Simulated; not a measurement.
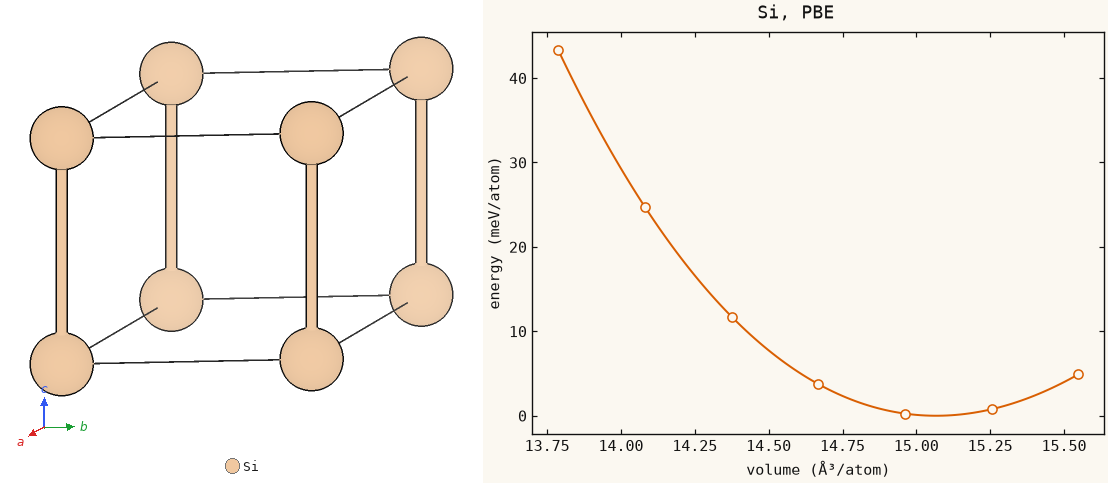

Plotted: energy against volume for Si, space group P6/mmm (No. 191). The conventional cell is drawn beside the plot.

The given structure:
```xyz
1
Lattice="2.6205 0.0000 0.0000 -1.3103 2.2695 0.0000 0.0000 0.0000 2.4664" Properties=species:S:1:pos:R:3 pbc="T T T"
Si    0.0000    0.0000    0.0000
```

Method: plane-wave DFT, no spin polarisation; energies at scaled volumes of the given cell, shape and fractions fixed, counted from the fit's minimum, third-order Birch-Murnaghan fit. Level: PBE.

| setting | value |
| --- | --- |
| k mesh | 12×12×11 |
| occupations | Fermi–Dirac |
| smearing width | 0.05 eV |
| potentials | built-in PAW |
| wave cutoff | 420 eV |
| density cutoff | 1680 eV |

From this curve and the settings, what does the calculation give for the pressure at the same points?

The pressure falls from 11.77 GPa at volume 13.79 Å³/atom to −3.16 GPa at 15.55 Å³/atom, and changes sign near 15.07 Å³/atom.

```csv
volume (Å³/atom),pressure (GPa)
13.79,11.77
14.08,8.56
14.37,5.68
14.67,3.09
14.96,0.77
15.25,-1.31
15.55,-3.16
```

Caveats: the atomic fractions, and in a volume scan the shape, are frozen while scaling, which makes layered, chain and framework solids too stiff.

Time and hardware: the PBE equation of state behind this needed 10 s (wall time) on 2 threads of Intel Xeon at 2.5 GHz (Skylake/Cascade Lake). The host was shared, so the time is rough. The program was a development build.
